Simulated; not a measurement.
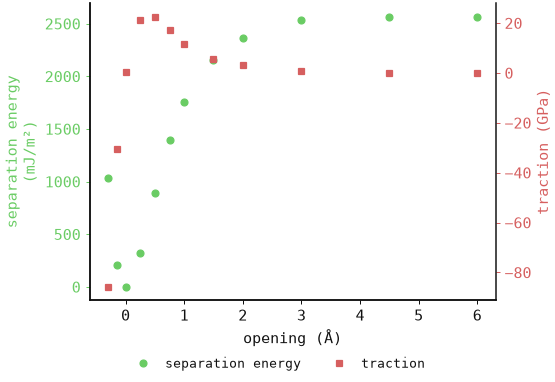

Plotted: separation energy and traction against opening for Si₂Ni, space group Fm-3m (No. 225).

The given structure:
```xyz
9
Lattice="2.6957 -2.6957 0.0000 2.6957 0.0000 -2.6957 5.3914 5.3914 5.3914" Properties=species:S:1:pos:R:3 pbc="T T T"
Si    5.8408    0.4494    0.4494
Si    3.1451   -2.2463    0.4494
Si    5.8408    3.1451    3.1451
Si    8.5365    3.1451    3.1451
Si    5.8408    0.4494    3.1451
Si    3.1451    0.4494    0.4494
Ni    4.4929    1.7972    1.7972
Ni    4.4929   -0.8985   -0.8985
Ni    7.1886    1.7972    4.4929
```

How it was computed, with an electronic-structure code: rigid opening of a crystal across a plane by lengthening cell vector c along the normal, one cut a cell, unrelaxed, by plane-wave density functional theory with PAW datasets, free energies less that of the undisturbed cell; scalar-relativistic. Level: PBEsol, no spin polarisation.

```json
{"setting": "wave cutoff", "value": "420 eV"}
{"setting": "k mesh", "value": "14×14×5"}
{"setting": "occupations", "value": "Gaussian"}
{"setting": "smearing width", "value": "0.15 eV"}
{"setting": "k shift", "value": "(0, 0, 0) (mesh steps)"}
{"setting": "start", "value": "relaxed"}
{"setting": "height of the cut", "value": "0 (fraction of cell vector c)"}
```

### What work of separation does the curve reach?

The energy levels off at about 2570 mJ/m², the work of separating the two rigid halves, or 1280 mJ/m² for each new face on average.

### Is the given structure stable along this path?

Yes: the energy rises on both sides of the starting structure, which is therefore a minimum along this path.

Keep in mind: no spin polarisation, a magnetic state may lie lower.

The computed values:

```
opening (Å)  separation energy (mJ/m²)  traction (GPa)
      -0.30                     1037.2             -86
      -0.15                      203.6             -31
       0.00                        0.0               0
       0.25                      323.7              21
       0.50                      894.2              23
       0.75                     1395.7              17
       1.00                     1754.4              12
       1.50                     2152.4               6
       2.00                     2363.1               3
       3.00                     2531.7               1
       4.50                     2564.2               0
       6.00                     2566.4               0
```

Timing: 12 of the runs behind this (PBEsol single point; inputs of 9 atoms) took 15 to 40 s of wall time each (median 20 s), on 2 threads of Intel Xeon Platinum 8259CL (Skylake/Cascade Lake). Launch command: `dft run input.yaml --threads 2 --pin off --max-ram 5120MiB --backend cpu --events-out ev --progress --plain --runs-dir out`. The hosts were shared, and the program was a development build.
